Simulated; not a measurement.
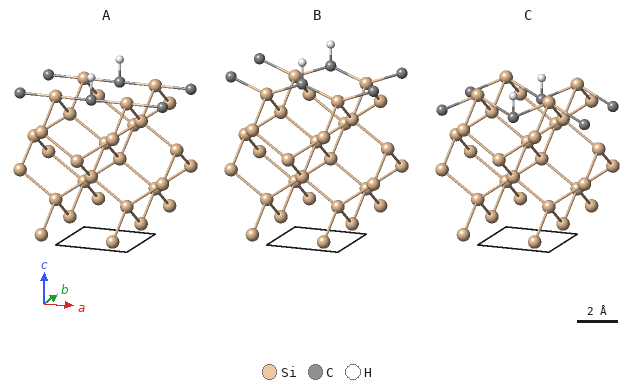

3 geometries from one constrained relaxation of a slab of composition Si6HC (cut from the Fd-3m phase), in shuffled order. The picture is a ball-and-stick view of the cell of the calculation, outlined in the plane, without the vacuum, seen slightly off an axis.

Case: CH put at a bridge Si-Si site. The slab is the (1 0 0) face of Si with CH on it. 3 atoms are held fixed.

The calculation used DFT PBEsol, scalar-relativistic, plane waves, PAW. Settings: plane-wave cutoff 420 eV; k-point mesh 8 × 8 × 1; occupations gaussian; smearing width 0.05 eV; collinear spin; dipole correction; atoms relaxed in a fixed cell; force threshold 0.03 eV/Å; at most 70 steps.

### Put them in the order of the run, from the start to the converged end.

C, A, B. They are steps 0, 6, 12, at +2.664 eV per cell of the calculation, +1.257 eV per cell of the calculation relative to the last. The largest moves, 1.74 Å, are those of C and H atoms. Largest moves by element: H 1.74 Å, C 1.73 Å, Si 0.05 Å. The lattice vectors keep their values. Among the contacts that change: C–Si 2.587 → 3.952 Å, H–Si 1.926 → 2.654 Å, C–Si 2.147 → 2.052 Å, Si–Si 2.337 → 2.373 Å. Bond angles that change, for instance: Si–C–H 63.4° → 110.6°, Si–Si–C 75.2° → 101.9°, Si–C–Si 126.9° → 138.9°. The energy falls by 2.664 eV per cell of the calculation in 11 accepted moves (12 points after the start). The largest force component left free by the constraints goes from 2 to 0.008 eV/Å. 1 step only repeated the SCF at the same geometry. The program noted that the starting moments weren't kept. The run may lie on a higher electronic state than the lowest, so the end point isn't shown to be the ground-state structure.

Limits of the set-up: the periodic images lie only 3.8 Å apart, so the values are limited by the cell's size.

The PBEsol relaxation behind this (8 atoms in its input) took 19 min of wall time on one thread of Arm Neoverse V2, with a peak memory of 0.8 GiB. Command: `dft run input.yaml --threads 1 --pin off --max-ram 2560MiB --backend cpu --events-out ev --progress --plain --runs-dir out`. The host was shared, and the program was a development build.
